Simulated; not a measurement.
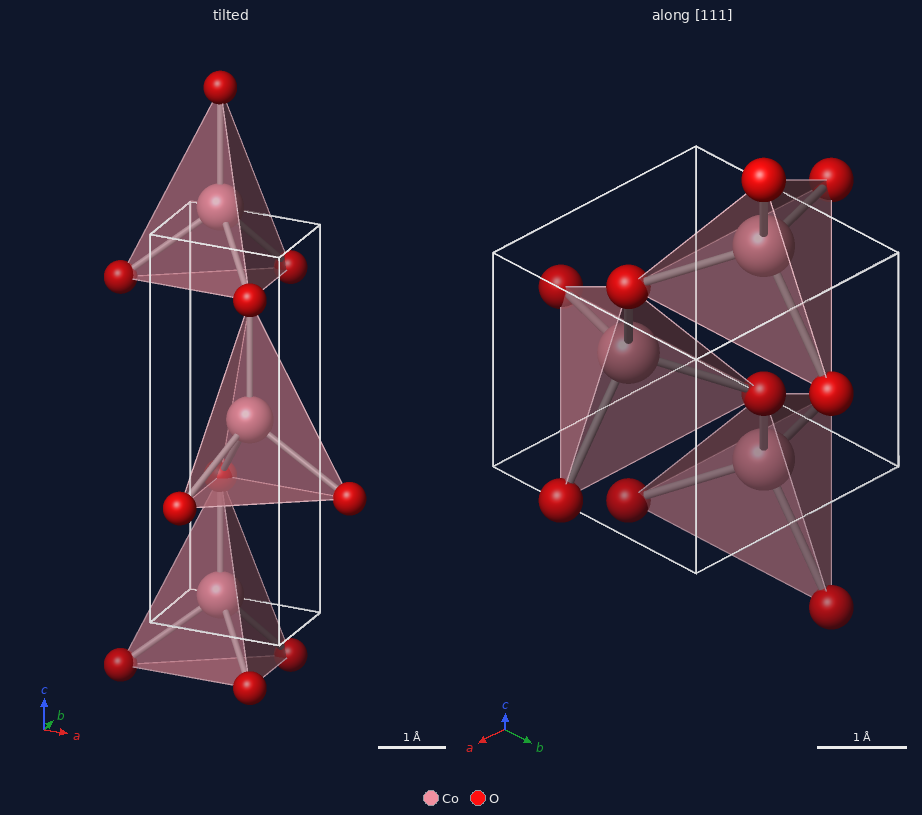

We look at a polyhedral model of the crystal slightly off an axis and along [111]. One conventional unit cell is framed, with atoms on its boundary repeated. Some atoms of the next cells are drawn as well. Cell: a = 2.652 Å, b = 2.652 Å, c = 5.907 Å, α = 90.00°, β = 90.00°, γ = 120.00°.

What is this?

Formula: CoO. Its lattice is primitive hexagonal, its space group P6_3mc (No. 186). It has 4 atoms to the cell (2 Co, 2 O). Co is linked to four O at about 1.8 to 1.9 Å. The coordination shell of O holds four Co at about 1.8 to 1.9 Å. Not all metal-metal contacts are counted. The bonds build a three-dimensional framework.

The cell started as a structure listed in the Materials Project. The final geometry of a relaxation with the program, DFT LDA, scalar-relativistic, plane waves, PAW is shown.

Time and hardware: a run of the LDA cell relaxation behind this (4 atoms in its input) needed 88 s of wall time on 2 threads of AMD EPYC 9R45 (Zen 5), with a peak memory of 0.76 GiB. The host was shared with other jobs. The program was a development build.
